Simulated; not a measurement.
# Ti3SiC2: energies, forces and stress near the listed structure

Aim: see how energy, forces, stress and gap of Ti3SiC2 answer to distortions along a subgroup's directions, distortions that keep the symmetry, other functionals. Nothing is relaxed unless a step says so.

Program: an electronic-structure code. Level of theory: DFT r2SCAN, scalar-relativistic, plane waves, PAW. These are calculated values, not measurements.

### 1 The starting structure

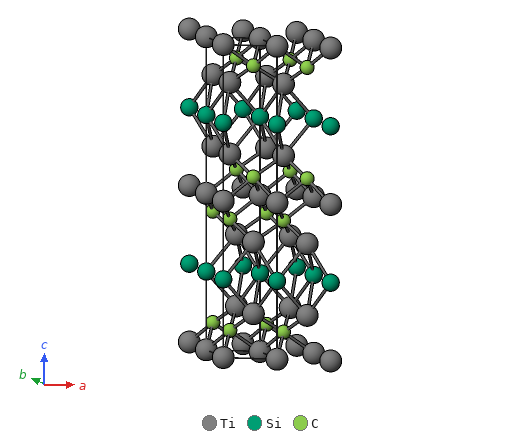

Start, viewed slightly off an axis; titanium grey, silicon teal, carbon green. 2×2×1 cells are drawn. Atoms on the faces are drawn again on the opposite ones.

As a file:

```
CELL_PARAMETERS angstrom
3.05750 0.00000 0.00000
-1.52875 2.64787 0.00000
0.00000 0.00000 17.62350
ATOMIC_POSITIONS crystal
Ti 0.00000 0.00000 0.00000
Ti 0.00000 0.00000 0.50000
Ti 0.66667 0.33333 0.13550
Ti 0.33333 0.66667 0.63550
Ti 0.66667 0.33333 0.36450
Ti 0.33333 0.66667 0.86450
Si 0.00000 0.00000 0.25000
Si 0.00000 0.00000 0.75000
C 0.33333 0.66667 0.07220
C 0.66667 0.33333 0.57220
C 0.33333 0.66667 0.42780
C 0.66667 0.33333 0.92780
```

The structure comes from the Crystallography Open Database.

### 2 Another functional, on a distorted cell: PBEsol

Against the listed cell: strain xx, yy, zz, yz, xz, xy = +2.6, +2.6, -0.4, +0.0, +0.0, +0.0 %; atoms moved by 0.15 Å root mean square, at most 0.19 Å.

input.yaml reads:

```yaml
crystal:
  lattice:
    - [3.137392475, 0.0, 0.0]
    - [-1.5686962375, 2.717061585, 0.0]
    - [0.0, 0.0, 17.555297055]
  atoms:
    - { symbol: Ti, position: [0.0, 0.0, 0.0] }
    - { symbol: Ti, position: [0.0, 0.0, 0.5] }
    - { symbol: Ti, position: [0.6666666667, 0.3333333333, 0.1254658377] }
    - { symbol: Ti, position: [0.3333333333, 0.6666666667, 0.6254658377] }
    - { symbol: Ti, position: [0.6666666667, 0.3333333333, 0.3745341623] }
    - { symbol: Ti, position: [0.3333333333, 0.6666666667, 0.8745341623] }
    - { symbol: Si, position: [0.0, 0.0, 0.25] }
    - { symbol: Si, position: [0.0, 0.0, 0.75] }
    - { symbol: C, position: [0.3333333333, 0.6666666667, 0.0830002533] }
    - { symbol: C, position: [0.6666666667, 0.3333333333, 0.5830002533] }
    - { symbol: C, position: [0.3333333333, 0.6666666667, 0.4169997467] }
    - { symbol: C, position: [0.6666666667, 0.3333333333, 0.9169997467] }
basis:
  ecutwfc: 420
kpoints:
  mp_grid: { grid: [12, 12, 2] }
hamiltonian:
  xc: pbesol
scf:
  occupations: { method: gaussian, width: 0.1 }
output:
  forces: true
  stress: true
  eigenvalues: true
  populations: true
```

Command:

```console
$ dft run input.yaml --threads 4 --pin off --max-ram 11264MiB --backend cpu --events-out ev --progress --plain --runs-dir out
```

What it wrote, cut to the lines that bear on the results:

```text
Warning: RAYON_NUM_THREADS=4 ignored (pool sized by the plan → 4); use --threads N
[...]
Pseudopotentials: kind: paw
Pseudopotential: Ti, paw, valence charge 12, recommended cutoff 420 eV (normal), Ti.paw
Pseudopotential: Si, paw, valence charge 4, recommended cutoff 420 eV (normal), Si.paw
Pseudopotential: C, paw, valence charge 4, recommended cutoff 420 eV (normal), C.paw
Functional definition: PBEsol
[...]
Crystal: 12 atoms, lattice volume = 149.650 Å³
Basis set: ecut = 420 eV, 2891 PW (Γ), exchange–correlation on 48×48×240 points (8 copies of the dense FFT grid, shifted against one another)
Bands: 60, of which v1, the nominal top of the filled ones, is band 48 counted from 1 (47 counted from 0)
Symmetry: 24 space group operations
Space group: P63/mmc (ITA 194), of the structure as read, at distance tolerance 5.3e-5 Å
k-points: 38 of 288
[...]
SCF iter   1: F=—  HF=-17081.087965 eV  |F-HF|=—  |Δ(HF+E_count)|=         —  Δρ=7.19e-3  dr2=4.64e-1  ethr=1.77e-3  ⟨swp⟩=4.9  Hψ=8868  notcnv=0
[...]
SCF iter   7: F=-17081.031206 eV  HF=-17081.031206 eV  |F-HF|=2.84e-8  |Δ(HF+E_count)|=   3.99e-7  Δρ=6.03e-6  dr2=5.92e-8  ethr=1.04e-10  ⟨swp⟩=9.2  Hψ=10487  notcnv=0
[...]
SCF converged after 7 iterations
Free energy (F): -17081.031206 eV
[...]
E sigma→0 (E₀):  -17081.015272 eV
Entropy (-TS):   -0.031869 eV (-2.656 meV/atom)
Fermi energy:    13.067577 eV
[...]
--- Forces (eV/Å), atoms counted from 1 ---
  atom   1  Ti     0.00000000    -0.00000000     0.00000000
  atom   2  Ti    -0.00000000    -0.00000000     0.00000000
  atom   3  Ti    -0.00000000     0.00000000     3.97690339
  atom   4  Ti    -0.00000000    -0.00000000     3.97690339
  atom   5  Ti    -0.00000000     0.00000000    -3.97690339
  atom   6  Ti    -0.00000000    -0.00000000    -3.97690339
  atom   7  Si     0.00000000    -0.00000000     0.00000000
  atom   8  Si     0.00000000     0.00000000     0.00000000
[...]
--- Stress (GPa, compression-positive) ---
        0.493970       0.000000       0.000000
        0.000000       0.493970       0.000000
        0.000000       0.000000       3.024915
  P = ⅓ Tr σ = 1.3376 GPa (13.376 kbar)
--- Band table (eV; the first three rows and the last of 38) ---
[...]
--- Löwdin populations: 12 sites ---
  site symbol       q [e]
     0     Ti     11.2274
     1     Ti     11.2274
     2     Ti     11.3207
     3     Ti     11.3207
     4     Ti     11.3207
     5     Ti     11.3207
     6     Si      4.3214
     7     Si      4.3214
     8      C      4.7929
     9      C      4.7929
    10      C      4.7929
    11      C      4.7929
  spilling = 0.004664 (of n_electrons = 96.000000)
```

It took 4 s on 4 threads of Intel Xeon Platinum 8559C (Emerald Rapids), shared host; peak memory 0.77 GiB.

Per atom:

| atom | Löwdin electrons |
| --- | --- |
| Ti1 | 11.23 |
| Ti2 | 11.23 |
| Ti3 | 11.32 |
| Ti4 | 11.32 |
| Ti5 | 11.32 |
| Ti6 | 11.32 |
| Si7 | 4.32 |
| Si8 | 4.32 |
| C9 | 4.79 |
| C10 | 4.79 |
| C11 | 4.79 |
| C12 | 4.79 |

The Löwdin counts miss 0.45 of the 96 electrons, which the atomic orbitals do not span, so they are no charges.

### 3 A distortion that keeps the symmetry

Against the listed cell: strain xx, yy, zz, yz, xz, xy = +2.7, +2.7, -6.3, +0.0, +0.0, +0.0 %; atoms moved by 0.03 Å root mean square, at most 0.05 Å.

input.yaml reads:

```yaml
crystal:
  lattice:
    - [3.139165825, 0.0, 0.0]
    - [-1.5695829125, 2.7185973512, 0.0]
    - [0.0, 0.0, 16.508108685]
  atoms:
    - { symbol: Ti, position: [0.0, 0.0, 0.0] }
    - { symbol: Ti, position: [0.0, 0.0, 0.5] }
    - { symbol: Ti, position: [0.6666666667, 0.3333333333, 0.1384343433] }
    - { symbol: Ti, position: [0.3333333333, 0.6666666667, 0.6384343433] }
    - { symbol: Ti, position: [0.6666666667, 0.3333333333, 0.3615656567] }
    - { symbol: Ti, position: [0.3333333333, 0.6666666667, 0.8615656567] }
    - { symbol: Si, position: [0.0, 0.0, 0.25] }
    - { symbol: Si, position: [0.0, 0.0, 0.75] }
    - { symbol: C, position: [0.3333333333, 0.6666666667, 0.0719122074] }
    - { symbol: C, position: [0.6666666667, 0.3333333333, 0.5719122074] }
    - { symbol: C, position: [0.3333333333, 0.6666666667, 0.4280877926] }
    - { symbol: C, position: [0.6666666667, 0.3333333333, 0.9280877926] }
basis:
  ecutwfc: 500
kpoints:
  mp_grid: { grid: [12, 12, 2] }
hamiltonian:
  xc: r2scan
scf:
  occupations: { method: gaussian, width: 0.1 }
output:
  forces: true
  stress: true
  eigenvalues: true
  write_density: true
  write_potential: true
  elf: true
  volumetric_format: npy
```

Command:

```console
$ dft run input.yaml --threads 4 --pin off --max-ram 11264MiB --backend cpu --events-out ev --progress --plain --runs-dir out
```

What it wrote, cut to the lines that bear on the results:

```text
Warning: RAYON_NUM_THREADS=4 ignored (pool sized by the plan → 4); use --threads N
[...]
[... 1 set-up line as earlier in the session ...]
Pseudopotential: Ti, paw, valence charge 12, recommended cutoff 500 eV (meta_gga), Ti.paw
Pseudopotential: Si, paw, valence charge 4, recommended cutoff 500 eV (meta_gga), Si.paw
Pseudopotential: C, paw, valence charge 4, recommended cutoff 500 eV (meta_gga), C.paw
Functional definition: r2SCAN
[...]
Crystal: 12 atoms, lattice volume = 140.882 Å³
Basis set: ecut = 500 eV, 3565 PW (Γ), exchange–correlation on 96×96×500 points (64 copies of the dense FFT grid, shifted against one another)
Bands: 60, of which v1, the nominal top of the filled ones, is band 48 counted from 1 (47 counted from 0)
[... 1 set-up line as earlier in the session ...]
Space group: P63/mmc (ITA 194), of the structure as read, at distance tolerance 5.2e-5 Å
k-points: 38 of 288
[...]
SCF converged after 9 iterations
Free energy (F): -17321.493974 eV
[...]
E sigma→0 (E₀):  -17321.482202 eV
Entropy (-TS):   -0.023544 eV (-1.962 meV/atom)
Fermi energy:    14.068616 eV
[...]
--- Forces (eV/Å), atoms counted from 1 ---
  atom   1  Ti     0.00000000     0.00000000     0.00000000
  atom   2  Ti    -0.00000000     0.00000000     0.00000000
  atom   3  Ti    -0.00000000    -0.00000000    -0.46766417
  atom   4  Ti    -0.00000000     0.00000000    -0.46766417
  atom   5  Ti     0.00000000    -0.00000000     0.46766417
  atom   6  Ti    -0.00000000     0.00000000     0.46766417
  atom   7  Si    -0.00000000     0.00000000     0.00000000
  atom   8  Si     0.00000000    -0.00000000     0.00000000
[...]
--- Stress (GPa, compression-positive) ---
       -3.006758       0.000000       0.000000
        0.000000      -3.006758      -0.000000
        0.000000      -0.000000      20.064909
  P = ⅓ Tr σ = 4.6838 GPa (46.838 kbar)
--- Band table (eV; the first three rows and the last of 38) ---
[...]
```

Run time: 6.6 s. Hardware: 4 threads of Intel Xeon Platinum 8559C (Emerald Rapids), shared host; peak memory 1.1 GiB.

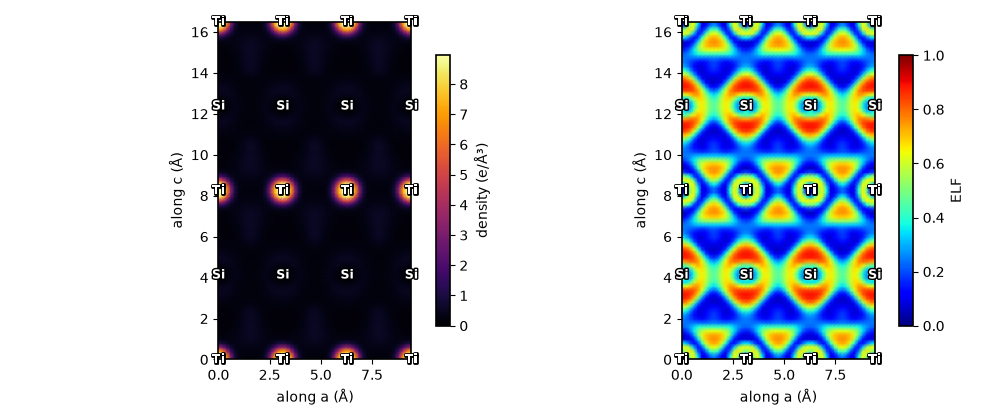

Density (left) and ELF (right) in the ac plane at y = 0.000 (fractional), which holds Ti and Si. Only atoms in the plane are labelled; the density scale stops at 8.95 e/Å³. Both are smooth PAW fields of the valence electrons: close to the nuclei they are not physical.

Outside the cores ELF peaks at 0.89 beside Si, off the lines to its neighbours, 0.9 Å from Si; 0.81 in the shell around C, 0.8 Å from C; 0.80 beside C, off the lines to its neighbours, 0.8 Å from C.

### 4 A distortion that keeps the symmetry

Against the listed cell: strain xx, yy, zz, yz, xz, xy = -0.4, -0.4, -1.9, +0.0, +0.0, +0.0 %; atoms moved by 0.03 Å root mean square, at most 0.05 Å.

input.yaml reads:

```yaml
crystal:
  lattice:
    - [3.046584725, 0.0, 0.0]
    - [-1.5232923625, 2.6384197666, 0.0]
    - [0.0, 0.0, 17.296231605]
  atoms:
    - { symbol: Ti, position: [0.0, 0.0, 0.0] }
    - { symbol: Ti, position: [0.0, 0.0, 0.5] }
    - { symbol: Ti, position: [0.6666666667, 0.3333333333, 0.1362654555] }
    - { symbol: Ti, position: [0.3333333333, 0.6666666667, 0.6362654555] }
    - { symbol: Ti, position: [0.6666666667, 0.3333333333, 0.3637345445] }
    - { symbol: Ti, position: [0.3333333333, 0.6666666667, 0.8637345445] }
    - { symbol: Si, position: [0.0, 0.0, 0.25] }
    - { symbol: Si, position: [0.0, 0.0, 0.75] }
    - { symbol: C, position: [0.3333333333, 0.6666666667, 0.0750473274] }
    - { symbol: C, position: [0.6666666667, 0.3333333333, 0.5750473274] }
    - { symbol: C, position: [0.3333333333, 0.6666666667, 0.4249526726] }
    - { symbol: C, position: [0.6666666667, 0.3333333333, 0.9249526726] }
basis:
  ecutwfc: 500
kpoints:
  mp_grid: { grid: [12, 12, 2] }
hamiltonian:
  xc: r2scan
scf:
  occupations: { method: gaussian, width: 0.1 }
output:
  forces: true
  stress: true
  eigenvalues: true
  populations: true
```

Command:

```console
$ dft run input.yaml --threads 4 --pin off --max-ram 11264MiB --backend cpu --events-out ev --progress --plain --runs-dir out
```

What it wrote, cut to the lines that bear on the results:

```text
Warning: RAYON_NUM_THREADS=4 ignored (pool sized by the plan → 4); use --threads N
[...]
[... 5 set-up lines as earlier in the session ...]
[...]
Crystal: 12 atoms, lattice volume = 139.030 Å³
Basis set: ecut = 500 eV, 3567 PW (Γ), exchange–correlation on 96×96×512 points (64 copies of the dense FFT grid, shifted against one another)
Bands: 60, of which v1, the nominal top of the filled ones, is band 48 counted from 1 (47 counted from 0)
[... 2 set-up lines as earlier in the session ...]
k-points: 38 of 288
[...]
  atom   3  Ti    -0.00000000    -0.00000000     0.29598749
  atom   4  Ti    -0.00000000     0.00000000     0.29598749
  atom   5  Ti     0.00000000    -0.00000000    -0.29598749
  atom   6  Ti     0.00000000     0.00000000    -0.29598749
  atom   7  Si    -0.00000000     0.00000000    -0.00000000
  atom   8  Si    -0.00000000    -0.00000000     0.00000000
[...]
--- Stress (GPa, compression-positive) ---
        6.614562       0.000000      -0.000000
        0.000000       6.614562       0.000000
       -0.000000       0.000000      10.393621
  P = ⅓ Tr σ = 7.8742 GPa (78.742 kbar)
--- Band table (eV; the first three rows and the last of 38) ---
[...]
--- Löwdin populations: 12 sites ---
  site symbol       q [e]
     0     Ti     11.1535
     1     Ti     11.1535
     2     Ti     11.2986
     3     Ti     11.2986
     4     Ti     11.2986
     5     Ti     11.2986
     6     Si      4.3432
     7     Si      4.3432
     8      C      4.8345
     9      C      4.8345
    10      C      4.8345
    11      C      4.8345
  spilling = 0.004938 (of n_electrons = 96.000000)
```

It took 6.3 s on 4 threads of Intel Xeon Platinum 8559C (Emerald Rapids), shared host; peak memory 1.1 GiB.

Per atom:

| atom | Löwdin electrons |
| --- | --- |
| Ti1 | 11.15 |
| Ti2 | 11.15 |
| Ti3 | 11.30 |
| Ti4 | 11.30 |
| Ti5 | 11.30 |
| Ti6 | 11.30 |
| Si7 | 4.34 |
| Si8 | 4.34 |
| C9 | 4.83 |
| C10 | 4.83 |
| C11 | 4.83 |
| C12 | 4.83 |

The Löwdin counts miss 0.47 of the 96 electrons, which the atomic orbitals do not span, so they are no charges.

### 5 Strain and moves within the space group

What differs from the listed cell: strain xx, yy, zz, yz, xz, xy = +5.1, +5.1, -3.9, +0.0, +0.0, +0.0 %; atoms moved by 0.15 Å root mean square, at most 0.22 Å.

input.yaml reads:

```yaml
crystal:
  lattice:
    - [3.2131879, 0.0, 0.0]
    - [-1.60659395, 2.7827023485, 0.0]
    - [0.0, 0.0, 16.93477362]
  atoms:
    - { symbol: Ti, position: [0.0, 0.0, 0.0] }
    - { symbol: Ti, position: [0.0, 0.0, 0.5] }
    - { symbol: Ti, position: [0.6666666667, 0.3333333333, 0.1480704351] }
    - { symbol: Ti, position: [0.3333333333, 0.6666666667, 0.6480704351] }
    - { symbol: Ti, position: [0.6666666667, 0.3333333333, 0.3519295649] }
    - { symbol: Ti, position: [0.3333333333, 0.6666666667, 0.8519295649] }
    - { symbol: Si, position: [0.0, 0.0, 0.25] }
    - { symbol: Si, position: [0.0, 0.0, 0.75] }
    - { symbol: C, position: [0.3333333333, 0.6666666667, 0.0644984388] }
    - { symbol: C, position: [0.6666666667, 0.3333333333, 0.5644984388] }
    - { symbol: C, position: [0.3333333333, 0.6666666667, 0.4355015612] }
    - { symbol: C, position: [0.6666666667, 0.3333333333, 0.9355015612] }
basis:
  ecutwfc: 500
kpoints:
  mp_grid: { grid: [12, 12, 2] }
hamiltonian:
  xc: r2scan
scf:
  occupations: { method: gaussian, width: 0.1 }
output:
  forces: true
  stress: true
  eigenvalues: true
```

Command:

```console
$ dft run input.yaml --threads 4 --pin off --max-ram 11264MiB --backend cpu --events-out ev --progress --plain --runs-dir out
```

What it wrote, cut to the lines that bear on the results:

```text
Warning: RAYON_NUM_THREADS=4 ignored (pool sized by the plan → 4); use --threads N
[...]
[... 5 set-up lines as earlier in the session ...]
[...]
Crystal: 12 atoms, lattice volume = 151.420 Å³
Basis set: ecut = 500 eV, 3823 PW (Γ), exchange–correlation on 96×96×500 points (64 copies of the dense FFT grid, shifted against one another)
Bands: 60, of which v1, the nominal top of the filled ones, is band 48 counted from 1 (47 counted from 0)
[... 2 set-up lines as earlier in the session ...]
k-points: 38 of 288
[...]
SCF converged after 9 iterations
Free energy (F): -17318.782513 eV
[...]
E sigma→0 (E₀):  -17318.769460 eV
Entropy (-TS):   -0.026106 eV (-2.176 meV/atom)
Fermi energy:    12.832654 eV
[...]
--- Forces (eV/Å), atoms counted from 1 ---
  atom   1  Ti    -0.00000000    -0.00000000     0.00000000
  atom   2  Ti    -0.00000000    -0.00000000     0.00000000
  atom   3  Ti    -0.00000000     0.00000000    -3.48755891
  atom   4  Ti    -0.00000000    -0.00000000    -3.48755891
  atom   5  Ti     0.00000000     0.00000000     3.48755891
  atom   6  Ti     0.00000000    -0.00000000     3.48755891
  atom   7  Si    -0.00000000    -0.00000000     0.00000000
  atom   8  Si     0.00000000     0.00000000     0.00000000
[...]
--- Stress (GPa, compression-positive) ---
      -11.400234       0.000000      -0.000000
       -0.000000     -11.400234       0.000000
       -0.000000       0.000000      -1.769959
  P = ⅓ Tr σ = -8.1901 GPa (-81.901 kbar)
--- Band table (eV; the first three rows and the last of 38) ---
[...]
```

Run time: 6.4 s. Hardware: 4 threads of Intel Xeon Platinum 8559C (Emerald Rapids), shared host; peak memory 1.1 GiB.

### 6 Summary of results

```
step                                             case  energy (meV/atom)  pressure (GPa)  largest force (eV/Å)  gap on the mesh (eV)
                             listed cell, run earlier                  0             1.7                  0.15                  0.00
   2  another functional, on a distorted cell: PBEsol                n/a             1.3                  4.23                  0.00
   3             a distortion that keeps the symmetry              +63.2             4.7                  0.80                  0.00
   4             a distortion that keeps the symmetry              +15.0             7.9                  0.77                  0.00
   5          strain and moves within the space group             +289.3            -8.2                  3.52                  0.00
```

Energies are counted from the listed cell, with the smearing taken to zero. Other atoms or functionals have another zero of energy (n/a). A gap of 0.00 means a metal on the mesh.

What this shows: The listed cell carries 1.7 GPa and forces up to 0.15 eV/Å at this level, so it is not this functional's equilibrium. Every comparable distortion costs energy. The costliest is step 5, at 289 meV/atom. Among the distorted cells of the listed formula and level the largest force, 3.52 eV/Å, acts on C9 in step 5. The distorted cells of the listed formula and level are metallic on the mesh.
